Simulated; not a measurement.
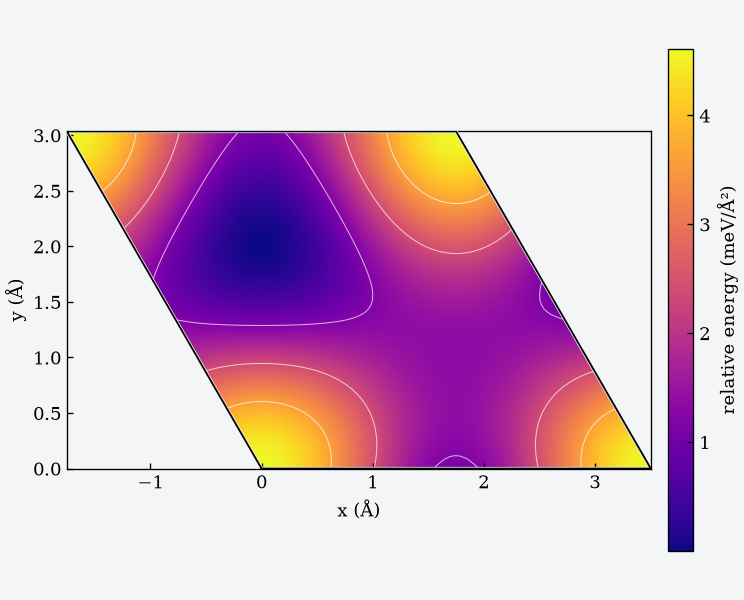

A bilayer of two Te₂Mo sheets (1H type), the upper one turned by 180 degrees about the normal (6 atoms in the cell). 
- The upper layer of a bilayer is slid over the lower one; relaxed at each slide: nothing; the origin of the map has Te4 above Te3; the distance between the facing planes is held at 4.03 Å.
- Places are given modulo a cell vector. The map is drawn in real space over the plane of the slide.
- Grid: 6 × 6 points; 10 points were computed and 26 follow by symmetry.
- Energies are in meV/Å², from the lowest grid point.
- At a held distance the lowest stacking need not be the one that binds best once the distance relaxes.
- The calculation used DFT PBE+D3(BJ), scalar-relativistic, plane waves, PAW. Settings: cutoff 420 eV, k-mesh 9×9×1, gaussian smearing 0.05 eV, no spin polarisation.

In the figure: a smooth colour map with a few white contour lines, the outline of one cell of the plane. Between grid points the surface is interpolated.

The lowest grid point is at (2/6, 4/6) of the cell vectors. The highest grid point, (0/6, 0/6) of the cell vectors, lies 4.61 meV/Å² above the lowest. Facing atoms of the upper layer at the lowest point: Te above Mo of a deeper plane, the Mo behind them above Te; at the highest: Te above Te.

The scan is repeated with relaxation at each point (the heights of all atoms); all else is set up alike. 

**How does the landscape change?**

The lowest place stays at (2/6, 4/6) of the cell vectors. The span from the lowest to the highest grid point grows from 4.61 to 14.25 meV/Å². In the new map: facing atoms of the upper layer at the lowest point: Te above Mo of a deeper plane, the Mo behind them above Te; at the highest: Te above Te. The relaxed distance between the facing planes is 3.22 Å at the lowest and 3.96 Å at the highest point.

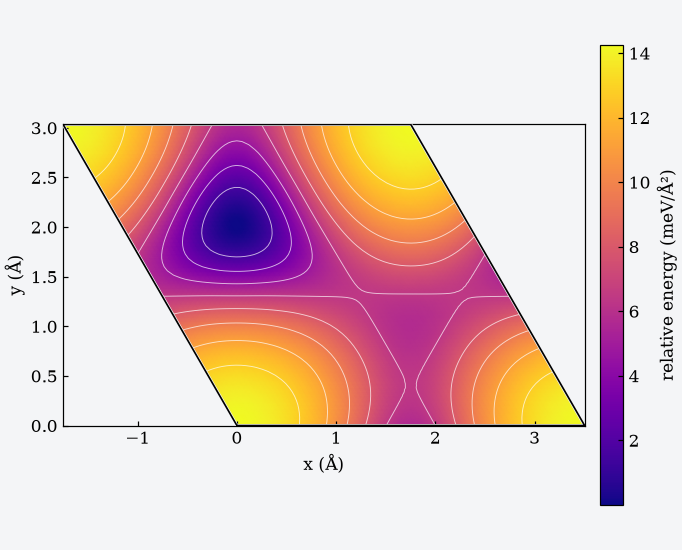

The map after the change, on a colour scale of its own. Drawn: a smooth colour map with a few white contour lines, the outline of one cell of the plane. Between grid points the surface is interpolated.

PAW datasets: the set soft_1.

Time and hardware: of two timed runs behind this (inputs of 6 atoms), the shorter needed 8 min of wall time and the longer 34 min, on one thread of Intel Xeon Platinum 8259CL (Skylake/Cascade Lake) or Intel Xeon Platinum 8488C (Sapphire Rapids). Launch command: `dft run input.yaml --threads 1 --pin off --max-ram 3072MiB --backend cpu --events-out ev --progress --plain --runs-dir out`. The hosts were shared with other jobs. The program was a development build.
